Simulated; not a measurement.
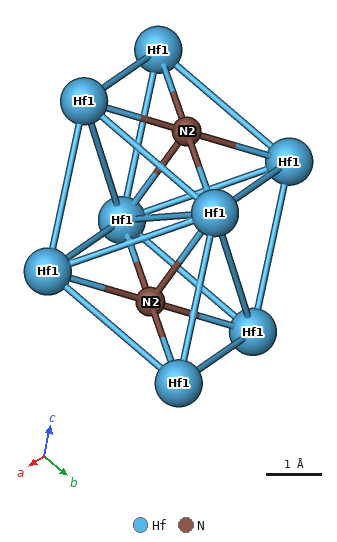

The input geometry of run A (ball-and-stick view of the reduced cell, seen slightly off an axis; atoms are numbered from 1 in the order of the input). An atom can appear more than once, as a periodic image.

**What a change does: single-point calculation on HfN**

System: HfN (2 atoms in the cell).
Method of run A: DFT PBEsol, scalar-relativistic, plane waves, PAW, no spin polarisation.

The structure derives from an entry of the Crystallography Open Database. Text and figures count atoms from 1; the logs count them from 0 in places.

### The input, run A
```yaml
crystal:
  lattice:
    - [0.0, 2.30418, 2.259]
    - [2.21382, 0.0, 2.259]
    - [2.21382, 2.30418, 0.0]
  atoms:
    - { symbol: Hf, position: [0.0, 0.0, 0.0] }
    - { symbol: "N", position: [0.5, 0.5, 0.5] }
basis:
  ecutwfc: 420
kpoints:
  mp_grid: { grid: [18, 18, 18] }
hamiltonian:
  xc: pbesol
scf:
  occupations: { method: gaussian, width: 0.15 }
output:
  forces: true
  stress: true
  eigenvalues: true
```

Launched with:
```bash
dft run input.yaml --threads 1 --pin off --max-ram 2560MiB --backend cpu --events-out ev --progress --plain --runs-dir out
```

Hardware: 1 thread of Arm Neoverse V1, 24 GiB of memory available, shared host.

### Output, shortened to warnings, some set-up lines, iterations and results (run A)
```
Basis set: ecut = 420 eV, 451 PW (Γ), exchange–correlation on 48×48×48 points (8 copies of the dense FFT grid, shifted against one another)
Symmetry: 8 space group operations
k-points: 865 of 5832
Initial density: superposition of atomic densities (neutral atoms: chi_scale 0, normalization atom), corrected by the library's trained network
[...]
SCF iter   1: F=—  HF=-15980.225474 eV  |F-HF|=—  |Δ(HF+E_count)|=         —  Δρ=8.53e-3  dr2=1.48e-2  ethr=1.77e-3  ⟨swp⟩=4.8  Hψ=71057  notcnv=0
SCF iter   2: F=—  HF=-15980.221512 eV  |F-HF|=—  |Δ(HF+E_count)|=   3.96e-3  Δρ=2.37e-3  dr2=9.51e-4  ethr=4.78e-5  ⟨swp⟩=1.6  Hψ=25451  notcnv=0
SCF iter   3: F=—  HF=-15980.221303 eV  |F-HF|=—  |Δ(HF+E_count)|=   2.09e-4  Δρ=8.72e-4  dr2=1.15e-4  ethr=3.07e-6  ⟨swp⟩=2.0  Hψ=20229  notcnv=0
SCF iter   4: F=—  HF=-15980.221292 eV  |F-HF|=—  |Δ(HF+E_count)|=   1.13e-5  Δρ=3.21e-4  dr2=1.58e-5  ethr=3.71e-7  ⟨swp⟩=2.0  Hψ=30513  notcnv=0
SCF iter   5: F=—  HF=-15980.221265 eV  |F-HF|=—  |Δ(HF+E_count)|=   2.67e-5  Δρ=9.34e-5  dr2=1.32e-6  ethr=5.11e-8  ⟨swp⟩=2.2  Hψ=30679  notcnv=0
SCF iter   6: F=—  HF=-15980.221267 eV  |F-HF|=—  |Δ(HF+E_count)|=   1.48e-6  Δρ=2.20e-5  dr2=7.77e-8  ethr=3.23e-10  ⟨swp⟩=4.9  Hψ=87595  notcnv=0
SCF iter   7: F=-15980.221267 eV  HF=-15980.221267 eV  |F-HF|=1.26e-8  |Δ(HF+E_count)|=   1.04e-7  Δρ=5.11e-6  dr2=4.73e-9  ethr=2.51e-10  ⟨swp⟩=5.2  Hψ=67374  notcnv=0
SCF 1 converged in 7 iterations: F = -15980.221267 eV  dr2 = 4.73e-9
SCF converged after 7 iterations
Free energy (F): -15980.221267 eV
Harris-Foulkes:  -15980.221267 eV  (|F-HF|=1.26e-8)
Internal energy: -15980.214672 eV  (E = F + TS)
E sigma→0 (E₀):  -15980.217969 eV
Entropy (-TS):   -0.006594 eV (-3.297 meV/atom)
Fermi energy:    23.712862 eV
--- Per-component energies (eV) ---
  E_band       = 178.578683
  E_kinetic    = 556.722812
  E_local      = -4725.971064  (includes V_loc(G=0)·N_el)
  E_nonlocal   = -1192.680703
  E_hartree    = 2241.798162
  E_xc         = -358.822017
  E_vxc        = -344.275558  (∫ρ·V_xc dr)
  E_paw        = -6929.534030  (= ΣΔE_a)
  E_vpaw       = 1401.189615  (= ΣTr[D̂ρ^β])
  E_aug_tail   = 0.000093  (compensation charges beyond the density's cutoff)
  E_ewald      = -5573.007116
  E_core_change = 1.279190  (= ΣΔE_core)
  E_smearing   = -0.006594  (= −TS)
  E_closure    = -0.000000  (closes the sum)
  Σ components = -15980.221267   (vs F -15980.221267, Δ=0.00e0)
--- Forces (eV/Å), atoms counted from 1 ---
  atom   1  Hf     0.00000000     0.00000000     0.00000000
  atom   2  N      0.00000000     0.00000000    -0.00000000
  max |Σ_I F_I| component: 3.16e-30 eV/Å
--- Stress (GPa, compression-positive) ---
        7.931035       0.000000       0.000000
        0.000000     -11.620536       0.000000
        0.000000       0.000000      -2.769690
  P = ⅓ Tr σ = -2.1531 GPa (-21.531 kbar)
```

For run B the input was changed thus:
```diff
-    - [0.0, 2.30418, 2.259]
-    - [2.21382, 0.0, 2.259]
-    - [2.21382, 2.30418, 0.0]
+    - [0.0, 2.2533525, 2.259]
+    - [2.2646475, 0.0, 2.259]
+    - [2.2646475, 2.2533525, 0.0]
```

Predict how the results change.

With the same functional and potentials, run B lies 13.6 meV per atom lower. The pressure goes from −2.15 to −3.00 GPa. The number of SCF iterations is the same. The plane waves at Γ go from 451 to 459.

### Output, shortened to warnings, some set-up lines, iterations and results (run B)
```
Basis set: ecut = 420 eV, 459 PW (Γ), exchange–correlation on 48×48×48 points (8 copies of the dense FFT grid, shifted against one another)
Symmetry: 8 space group operations
k-points: 865 of 5832
Initial density: superposition of atomic densities (neutral atoms: chi_scale 0, normalization atom), corrected by the library's trained network
[...]
SCF iter   1: F=—  HF=-15980.252599 eV  |F-HF|=—  |Δ(HF+E_count)|=         —  Δρ=8.42e-3  dr2=1.44e-2  ethr=1.77e-3  ⟨swp⟩=4.8  Hψ=70796  notcnv=0
SCF iter   2: F=—  HF=-15980.248706 eV  |F-HF|=—  |Δ(HF+E_count)|=   3.89e-3  Δρ=2.34e-3  dr2=9.30e-4  ethr=4.65e-5  ⟨swp⟩=1.8  Hψ=25852  notcnv=0
SCF iter   3: F=—  HF=-15980.248495 eV  |F-HF|=—  |Δ(HF+E_count)|=   2.10e-4  Δρ=8.73e-4  dr2=1.18e-4  ethr=3.00e-6  ⟨swp⟩=2.0  Hψ=20021  notcnv=0
SCF iter   4: F=—  HF=-15980.248481 eV  |F-HF|=—  |Δ(HF+E_count)|=   1.40e-5  Δρ=3.21e-4  dr2=1.57e-5  ethr=3.81e-7  ⟨swp⟩=2.0  Hψ=30527  notcnv=0
SCF iter   5: F=—  HF=-15980.248457 eV  |F-HF|=—  |Δ(HF+E_count)|=   2.44e-5  Δρ=9.27e-5  dr2=1.29e-6  ethr=5.06e-8  ⟨swp⟩=2.2  Hψ=30783  notcnv=0
SCF iter   6: F=—  HF=-15980.248458 eV  |F-HF|=—  |Δ(HF+E_count)|=   1.49e-6  Δρ=2.02e-5  dr2=6.51e-8  ethr=3.23e-10  ⟨swp⟩=4.8  Hψ=85839  notcnv=0
SCF iter   7: F=-15980.248458 eV  HF=-15980.248458 eV  |F-HF|=1.35e-8  |Δ(HF+E_count)|=   9.98e-8  Δρ=5.07e-6  dr2=4.33e-9  ethr=2.10e-10  ⟨swp⟩=5.1  Hψ=65908  notcnv=0
SCF 1 converged in 7 iterations: F = -15980.248458 eV  dr2 = 4.33e-9
SCF converged after 7 iterations
Free energy (F): -15980.248458 eV
Harris-Foulkes:  -15980.248458 eV  (|F-HF|=1.35e-8)
Internal energy: -15980.241154 eV  (E = F + TS)
E sigma→0 (E₀):  -15980.244806 eV
Entropy (-TS):   -0.007304 eV (-3.652 meV/atom)
Fermi energy:    23.695669 eV
--- Per-component energies (eV) ---
  E_band       = 178.167974
  E_kinetic    = 556.526119
  E_local      = -4724.872354  (includes V_loc(G=0)·N_el)
  E_nonlocal   = -1192.724767
  E_hartree    = 2241.074647
  E_xc         = -358.773028
  E_vxc        = -344.212696  (∫ρ·V_xc dr)
  E_paw        = -6929.475991  (= ΣΔE_a)
  E_vpaw       = 1401.304764  (= ΣTr[D̂ρ^β])
  E_aug_tail   = 0.000093  (compensation charges beyond the density's cutoff)
  E_ewald      = -5573.275064
  E_core_change = 1.279190  (= ΣΔE_core)
  E_smearing   = -0.007304  (= −TS)
  E_closure    = -0.000000  (closes the sum)
  Σ components = -15980.248458   (vs F -15980.248458, Δ=0.00e0)
--- Forces (eV/Å), atoms counted from 1 ---
  atom   1  Hf     0.00000000     0.00000000     0.00000000
  atom   2  N      0.00000000     0.00000000    -0.00000000
  max |Σ_I F_I| component: 6.31e-30 eV/Å
--- Stress (GPa, compression-positive) ---
       -4.188734       0.000000       0.000000
        0.000000      -1.810322       0.000000
        0.000000       0.000000      -3.012612
  P = ⅓ Tr σ = -3.0039 GPa (-30.039 kbar)
```

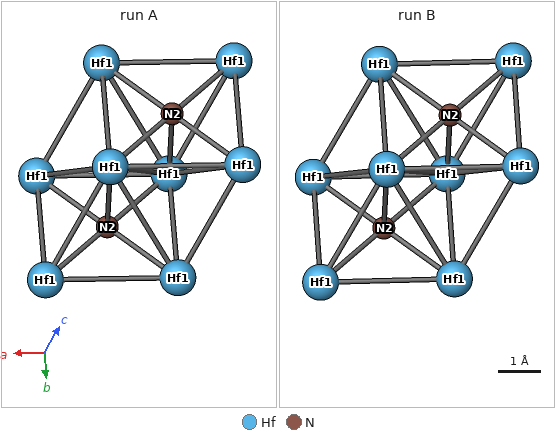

The two input geometries at one scale (ball-and-stick view of the reduced cell, seen at an oblique angle). No atom moves by more than 0.005 Å relative to the cell. The drawn cell changes at constant volume: a = b 3.163 → 3.199 Å (+1.1 %), c stays at 3.195 Å, α 119.0° → 120.1°, β 119.0° → 120.1°, γ 91.2° → 89.9°. Among the contacts that change: Hf1–N2 2.304 → 2.253 Å, Hf1–Hf1 3.227 → 3.191 Å.

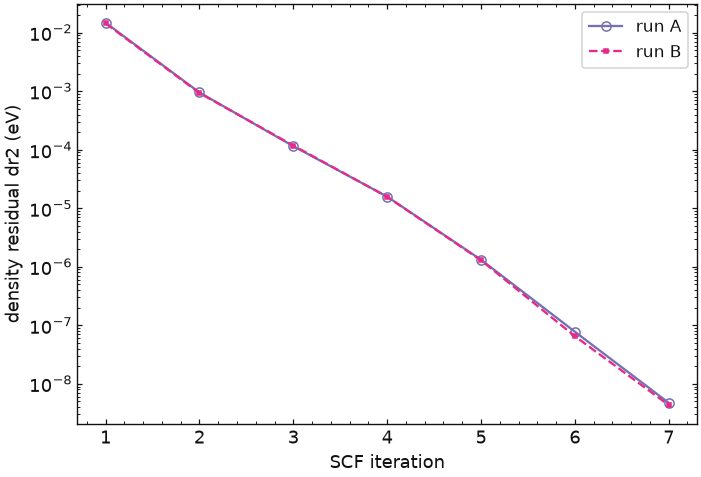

Convergence of the two runs: density residual dr2 against the SCF iteration. Run A takes 7 iterations in all, and run B takes 7.

### The two runs side by side

```csv
quantity,run A,run B
outcome,converged,converged
free energy per atom (eV),−7990.1106,−7990.1242
"energy per atom, smearing taken to zero (eV)",−7990.1090,−7990.1224
gap on the mesh (eV),0.00,0.00
pressure (GPa),−2.15,−3.00
largest force (eV/Å),0.000,0.000
SCF iterations,7,7
irreducible k-points,865,865
plane waves at Γ,451,459
wall time (shared host),23 s,24 s
```

For both runs: Spin–orbit coupling is left out, which matters for Hf. The cell holds an odd number of electrons but the run has no spin polarisation.
